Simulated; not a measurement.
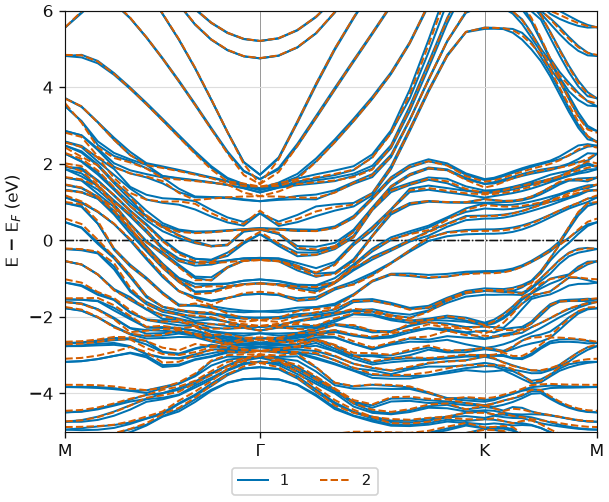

Band structures of a (001) slab cut from OsRu (P-6m2), ended by Ru above and Os below, 6 atoms in the cell, by two methods on the same cell. Each is counted from its own Fermi level.

Which curve is which? The methods: PBE+SOC, PBE.

1 is PBE+SOC; 2 is PBE. PBE+SOC gives a metal and PBE gives a metal. Spin-orbit coupling splits levels that are degenerate without it.

Settings. PBE+SOC: DFT PBE, spin-orbit coupling, plane waves, PAW, 15×15×1 k mesh, 420 eV cutoff, Gaussian smearing of 0.1 eV. PBE: DFT PBE, scalar-relativistic, plane waves, PAW, no spin polarisation, 15×15×1 k mesh, 420 eV cutoff, Gaussian smearing of 0.1 eV.

Of two timed runs behind this (inputs of 6 atoms), the shorter took 52 s of wall time and the longer 6.8 min, on 2 threads of Arm Neoverse V1. The hosts were shared, and the program was a development build.
